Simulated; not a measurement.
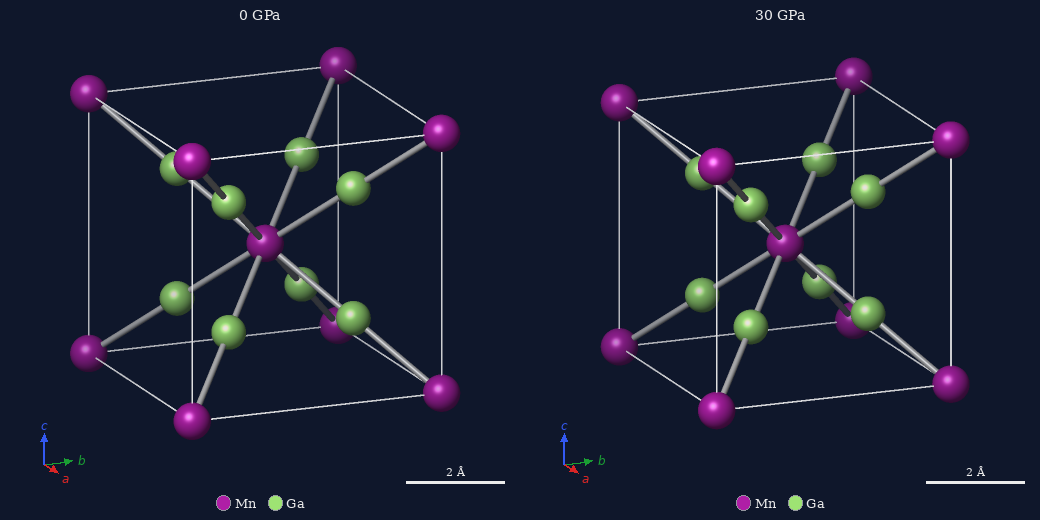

MnGa₄, space group Im-3m (No. 229), relaxed (cell and atoms) under a series of hydrostatic pressures; the conventional cell is drawn at the lowest and the highest, to one scale (sticks follow a distance rule). The start was a structure listed in the Materials Project.

Alike in all runs: unnamed code; functional PBEsol; potentials built-in PAW; cutoff 420 eV; k mesh 7 × 7 × 7 on the run's cell of 5 atoms; occupations fermi-dirac, width 0.05 eV; collinear spin, ferromagnetic start; no spin-orbit coupling.

```tsv
pressure (GPa)	volume (Å³/atom)	a (Å)	moment (μB/atom)
0.0	16.731	5.510	0.11
2.0	16.424	5.476	0.11
5.0	16.028	5.432	0.10
10.0	?	?	?
20.0	14.570	5.262	0.09
30.0	13.888	5.179	0.08
```

Question: Fit a third-order Birch-Murnaghan equation to the rows given and use it to fill in the volume that is left out.

Answer: The fit gives V0 = 16.73 Å³/atom, B0 = 106 GPa and B0′ = 4.5, which puts the volume at 10.0 GPa at 15.46 Å³/atom. The run gave volume 15.459 Å³/atom; a 5.367 Å; moment 0.10 μB/atom.

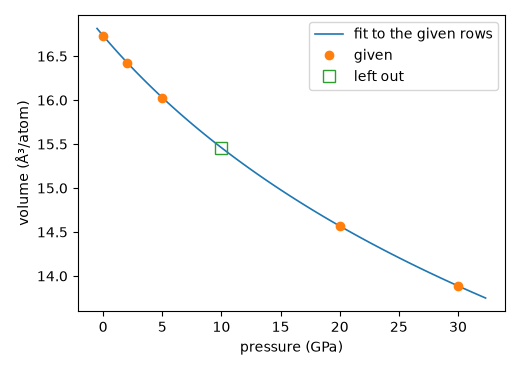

Volume against pressure, with the fit. The structure was kept in its own symmetry, so a change to another phase within this range wouldn't be seen.

Caveat: the plane-wave basis is chosen anew once the cell has moved, so the energies of steps on either side of that aren't comparable; a cell with one magnetic atom can't hold antiferromagnetic order, which such compounds often take.

Timing: 6 timed runs behind this (PBEsol cell relaxation; inputs of 5 atoms) needed 63 s to 1.9 min of wall time each (median 81 s), on one thread of Intel Xeon at 2.3 GHz. Launch command: `dft run input.yaml --threads 1 --pin off --max-ram 3584MiB --backend cpu --events-out ev --progress --plain --runs-dir out`. The hosts were shared, so the times are rough. The program was a development build.
